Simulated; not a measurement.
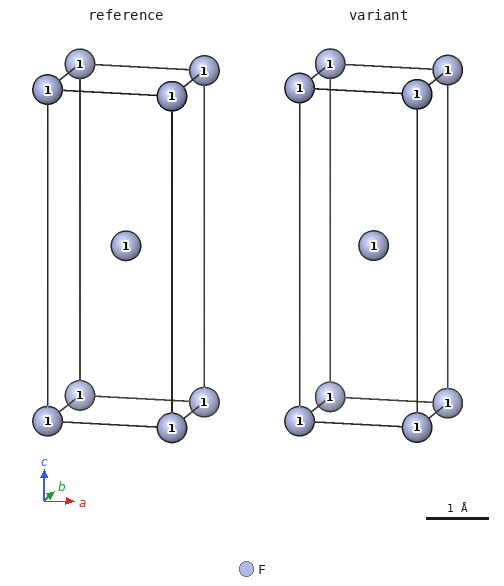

Left: a symmetric starting cell of F (made from another compound by putting F in place of I). Right: the same structure after one change, at the same scale. Style: ball-and-stick. Shown: the conventional cell (2 times the calculation's cell), slightly off an axis. Lengths and directions refer to the drawn axes.

The calculation used an electronic-structure code, DFT PBEsol, scalar-relativistic, plane waves, PAW. Set-up: plane-wave cutoff 420 eV; k-point mesh 30 × 30 × 30; occupations gaussian; smearing width 0.1 eV; no spin polarisation.

Which change leads from the left to the right?

The cell is strained by +0.5 % along c and −5.5 % across it (volume −10.3 %), the atoms keeping their fractional coordinates. No relaxation follows. The starting cell wasn't computed here and needn't be at equilibrium, so the pressure needn't be due to the change alone.

And its effect?

The pressure is −2.1 GPa (not all of it need come from the change, since the unchanged cell can be under pressure at this level too). The principal stresses (compression positive) are 2.2 GPa along c and −4.3 GPa across it. All forces vanish by symmetry. The space group stays I4/mmm (No. 139).

Limits of the set-up: an odd number of electrons was run without spin polarisation, which fails if the electron would localise.

Timing: the PBEsol single point behind this took 25 s of wall time on one thread (processor not recorded). Command: `dft run input.yaml --threads 1 --pin off --max-ram 1331MiB --backend cpu --events-out ev --progress --plain --runs-dir out`. The program was a development build.
